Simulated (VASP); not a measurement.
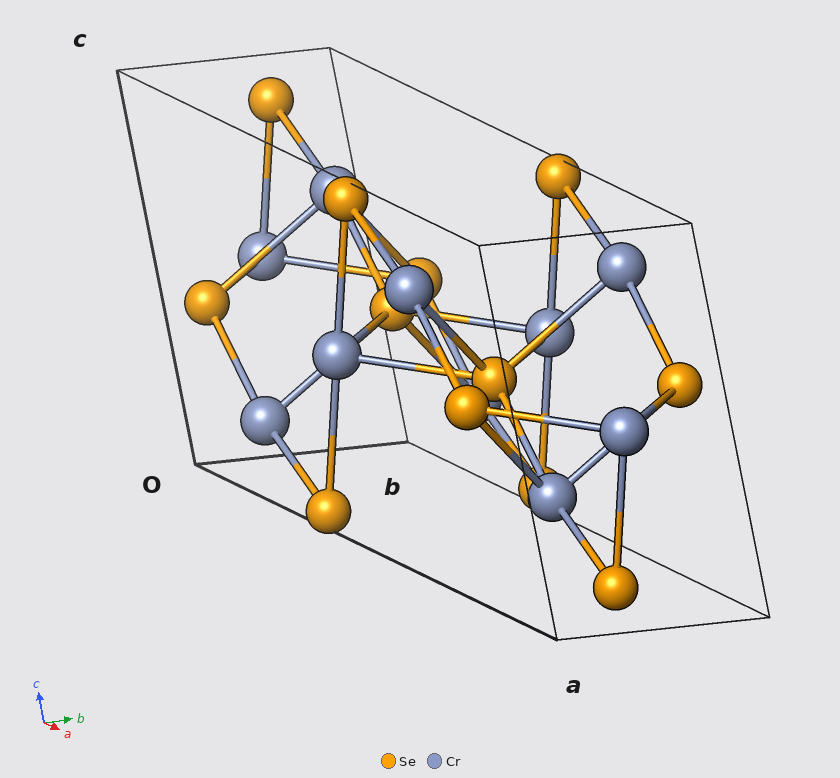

One unit cell is drawn above. Crystal: Cr3Se4, an entry of the Crystallography Open Database, as set up for an electronic-structure calculation. The drawing is computed from the coordinates (standard cell, symmetry found to 0.002 Å).

```yaml
crystal:
  lattice:
    - [13.13283, 0.00000, 0.00000]
    - [0.00000, 3.60700, 0.00000]
    - [-2.83763, 0.00000, 5.62363]
  atoms:
    - { symbol: Se, position: [0.12100, 0.50000, 0.95000] }
    - { symbol: Se, position: [0.37900, 0.00000, 0.05000] }
    - { symbol: Se, position: [0.13400, 0.00000, 0.47000] }
    - { symbol: Se, position: [0.36600, 0.50000, 0.53000] }
    - { symbol: Cr, position: [0.26000, 0.50000, 0.78200] }
    - { symbol: Cr, position: [0.24000, 0.00000, 0.21800] }
    - { symbol: Cr, position: [0.00000, 0.50000, 0.50000] }
    - { symbol: Se, position: [0.62100, 0.00000, 0.95000] }
    - { symbol: Se, position: [0.87900, 0.50000, 0.05000] }
    - { symbol: Se, position: [0.63400, 0.50000, 0.47000] }
    - { symbol: Se, position: [0.86600, 0.00000, 0.53000] }
    - { symbol: Cr, position: [0.76000, 0.00000, 0.78200] }
    - { symbol: Cr, position: [0.74000, 0.50000, 0.21800] }
    - { symbol: Cr, position: [0.50000, 0.00000, 0.50000] }
```

Question: What is its point group?

Answer: 2/m (C2h), order 4, monoclinic system: one twofold axis, one mirror plane, an inversion centre.

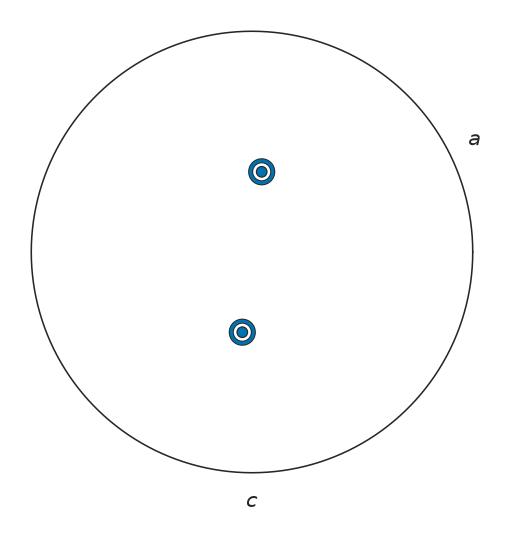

Stereographic projection: filled dots lie in the upper hemisphere, open rings in the lower. The poles are one general form. The b axis points at the viewer.

Question: What does this class allow?

Answer: Class 2/m is centrosymmetric, so neither piezoelectric nor pyroelectric; it is not chiral. Its Laue class is 2/m.

Cost: the PBE single point behind this (7 atoms in its input) took 27 min (wall time) on one MPI rank of Intel Xeon Platinum 8488C (Sapphire Rapids). Launch command: `mpirun -np 1 vasp_std > vasp.out`. The host was shared with other jobs.
